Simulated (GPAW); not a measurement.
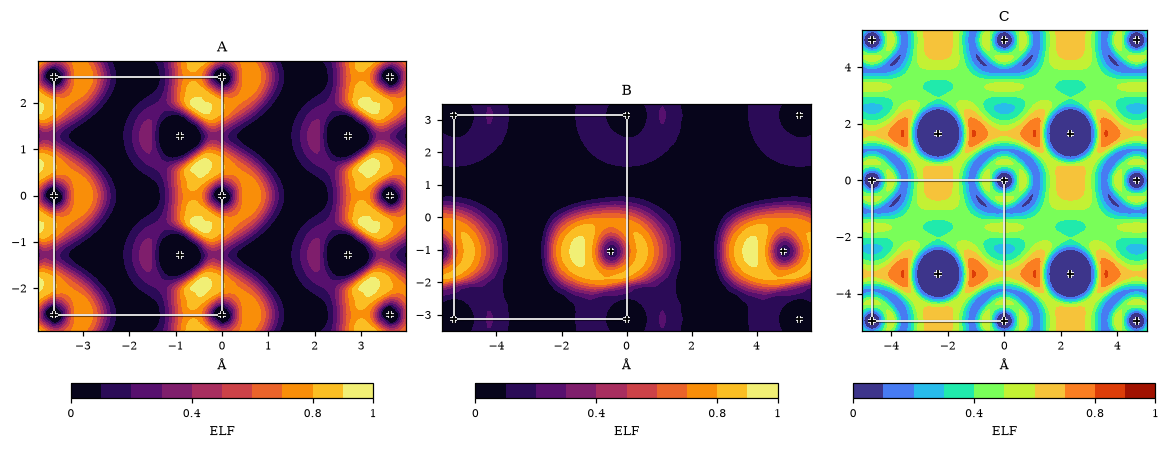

The ELF of 3 systems, each on a plane through atoms (crosses mark nuclei in the plane).

All numbers below come from Kohn-Sham DFT of a periodic cell, PBE, GPAW PAW data sets (gpaw-data 1.2.1) (GPAW 26.7.0).

System 1: BN, the (110) plane of the conventional cell. Space group F-43m; a cell that goes back to a database of computed crystals (as listed there, or changed since), not necessarily the ambient phase.

```
N B
1.0
     3.62600    0.00000    0.00000
     0.00000    0.00000   -3.62600
     0.00000    3.62600    0.00000
N B
4 4
Cartesian
  0.9065 0.9065 -2.7195
  2.7195 2.7195 -2.7195
  2.7195 0.9065 -0.9065
  0.9065 2.7195 -0.9065
  1.8130 0.0000 -1.8130
  0.0000 1.8130 -1.8130
  0.0000 0.0000 0.0000
  1.8130 1.8130 0.0000
```

System 2: CuS, the (110) plane of the conventional cell. Space group P3m1; a cell that goes back to a database of computed crystals (as listed there, or changed since), not necessarily the ambient phase; computed pressure about 2 GPa in this cell.

```
CELL_PARAMETERS angstrom
3.62300 0.00000 0.00000
-1.81150 3.13761 0.00000
0.00000 0.00000 5.32036
ATOMIC_POSITIONS crystal
Cu 0.33333 0.66667 0.98421
S 0.66667 0.33333 0.89165
```

System 3: TiAl, the (110) plane of the conventional cell. Space group P-6m2; a cell that goes back to a database of computed crystals (as listed there, or changed since), not necessarily the ambient phase.

```xyz
2
Lattice="2.8673 0.0000 0.0000 -1.4336 2.4831 0.0000 0.0000 0.0000 4.6781" Properties=species:S:1:pos:R:3 pbc="T T T"
Ti    0.0000    0.0000    0.0000
Al    0.0000    1.6554    2.3390
```

Question: Which map belongs to which system?

Answer: Panel A is system 1, BN: the plane holds N and B. B–N (1.57 Å): the ELF peaks at about 0.95 between the atoms: a shared but strongly polarised pair. Panel B is system 2, CuS: the plane holds Cu and S. Cu–S (2.15 Å): the ELF peaks at about 0.80 in the valence shell of S, 0.8 Å from its nucleus, and is about 0.50 at the midpoint. Panel C is system 3, TiAl: the plane holds Ti and Al. Ti–Al (2.87 Å): the ELF is about 0.40 at the midpoint.

Run times: 3 timed runs behind this (PBE single point; inputs of 2 atoms) took 12 to 39 s of wall time each, on one thread of Arm Neoverse V1 or Arm Neoverse V2. The hosts were shared with other jobs.
